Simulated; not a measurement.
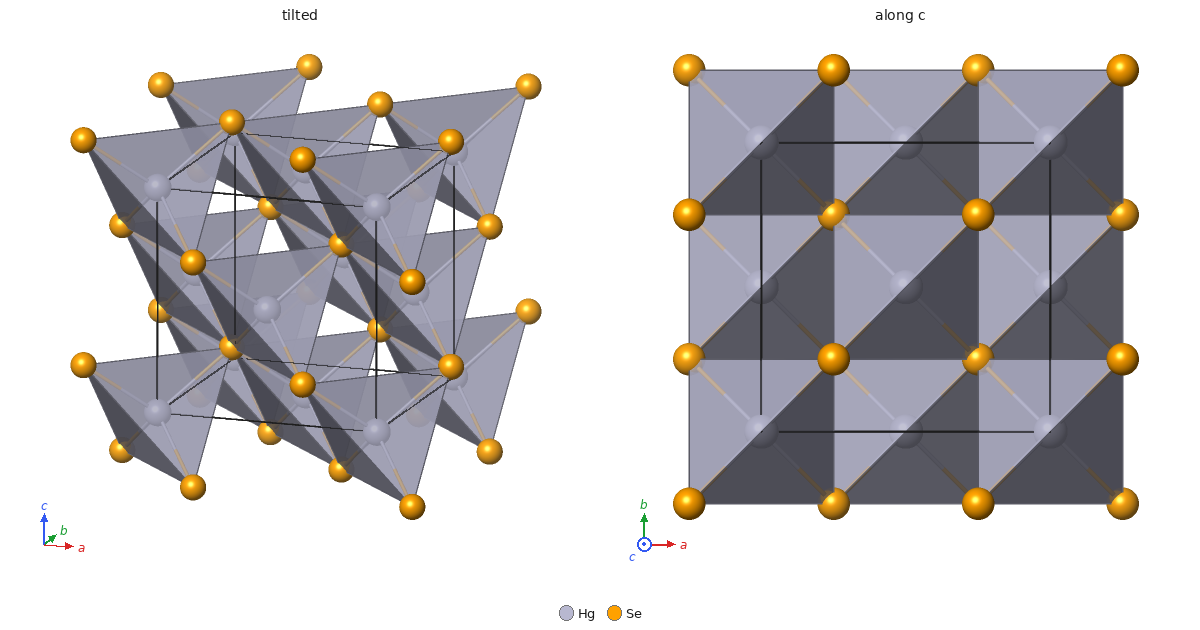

The crystal in a polyhedral representation, seen slightly off an axis and along the c axis. The conventional unit cell is drawn as a box. Some neighbours outside the box are added. Cell: a = 6.120 Å, b = 6.120 Å, c = 6.120 Å, α = 90.00°, β = 90.00°, γ = 90.00°.

What structure is drawn here?

Its composition is HgSe. The lattice is face-centred cubic and the space group F-43m (No. 216). Structure type: zinc blende (sphalerite type). The cell holds 8 atoms (4 Hg, 4 Se), Z = 4. The polyhedra are HgSe4 tetrahedra; they share corners. Hg is linked to four Se in a tetrahedral arrangement at about 2.6 Å. Se bonds to four Hg in a tetrahedral arrangement at about 2.6 Å. The bonds build a three-dimensional framework.

Its origin is a structure as deposited in the Crystallography Open Database. The cell was then strained or its atoms displaced on purpose. A calculation with the program used it as input.

Cost: the PBEsol single point behind this (2 atoms in its input) took 17 s on one thread (processor not recorded). Command: `dft run input.yaml --threads 1 --pin off --max-ram 1331MiB --backend cpu --events-out ev --progress --plain --runs-dir out`. The program was a development build.
